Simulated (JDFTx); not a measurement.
**A series of single points on FeO**

System: FeO (R-3m, 2 atoms in the cell).
Method: Kohn-Sham DFT of a periodic cell, PBEsol, PseudoDojo-SR-PBEsol-0.4.1-standard, spin-polarised (JDFTx 1.7.0 (patched build)).

The 7 runs differ only in the geometry, by an even scaling of the cell at fixed fractional positions. The structure derives from an entry of the Crystallography Open Database.

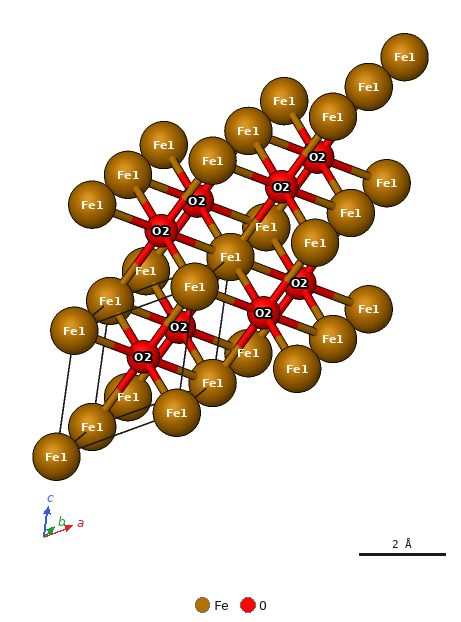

Figure 1. The structure of run 4 (ball-and-stick view of the reduced cell, repeated 2 × 2 × 2, seen slightly off an axis; atoms are numbered from 1 in the order of the input). An atom can appear more than once, as a periodic image.

### Input of run 4
```
lattice \
    2.8701555377    -2.8701555377     0.0000000000 \
    1.6570850723     1.6570850723    -3.3141701446 \
    4.7613110177     4.7613110177     4.7613110177
coords-type Lattice
ion Fe     0.0000000000     0.0000000000     0.0000000000 1
ion O      0.5000000000     0.5000000000     0.5000000000 1

ion-species pseudo/Fe.upf
ion-species pseudo/O.upf
elec-cutoff 45 360
elec-ex-corr gga-PBEsol
kpoint-folding 11 11 11
elec-smearing Fermi 0.0018374661
elec-n-bands 19
spintype z-spin
initial-magnetic-moments Fe 3
elec-initial-magnetization 3 no
electronic-SCF nIterations 100 energyDiffThreshold 1e-09
electronic-minimize nIterations 30 energyDiffThreshold 1e-7
forces-output-coords Cartesian

dump-name run.$VAR
dump End Ecomponents EigStats BandEigs Kpoints Forces Stress
```

Command:
```bash
jdftx -c 1 -i FeO.in -o FeO.out
```

Run 5 differs from it as follows:
```diff
-    2.8701555377    -2.8701555377     0.0000000000 \
-    1.6570850723     1.6570850723    -3.3141701446 \
-    4.7613110177     4.7613110177     4.7613110177
+    2.8891637442    -2.8891637442     0.0000000000 \
+    1.6680594655     1.6680594655    -3.3361189309 \
+    4.7928437978     4.7928437978     4.7928437978
```

### Results, with one run withheld

```csv
run,volume per atom (Å³),"free energy per atom, from the lowest run given (meV)",pressure (GPa)
1,9.463,0.00,1.59
2,9.664,0.70,−2.77
3,9.866,6.57,−6.64
4,10.067,17.02,−10.09
5,10.268,?,?
6,10.470,49.79,−15.90
7,10.671,71.24,−18.33
```

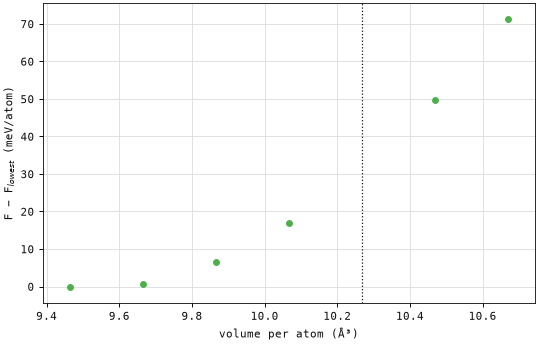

Figure 2. Free energy per atom of the runs given; the dotted line marks run 5.

What should run 5 give?

A cubic polynomial in V^(−2/3) (the Birch–Murnaghan form), fitted to the 6 runs given, misses them by at most 0.01 meV per atom. With x = V^(−2/3) − 0.21518 Å⁻², it reads F = 14.093 − 4014.2 x + 2.7655e+05 x² + 2.5699e+05 x³ (meV per atom). At run 5 it gives 31.53 meV per atom, and the run itself gives 31.58. The slope of the fit gives a pressure −dF/dV of −13.08 GPa there, and the run prints −13.17 GPa. The two needn't agree exactly: the fit is approximate, and the printed stress carries an error of its own. The fit has its minimum at 9.537 Å³ per atom, where V d²F/dV² gives 208 GPa. Cell shape and fractional positions are held, so this is the stiffness under even scaling; the relaxed bulk modulus wasn't computed.

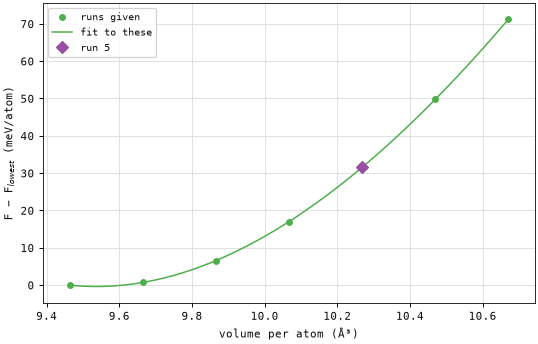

Figure 3. The fit and the withheld run.

### Some lines of the output (run 5)
```
[...]
unit cell volume = 138.589
     Etot =     -137.8601665815486399
        F =     -137.8605984538042719
	HOMO-LUMO gap: +0.000241
	Optical gap  : +0.004412 at state 168 ( [ +0.000000 +0.181818 -0.272727 ] spin -1 )
```

Run times: 7 timed runs behind this (PBEsol equation of state; inputs of 2 atoms) took 9.1 to 10 min of wall time each (median 9.7 min), on one thread of Arm Neoverse V1. The hosts were shared with other jobs, which can slow a run.
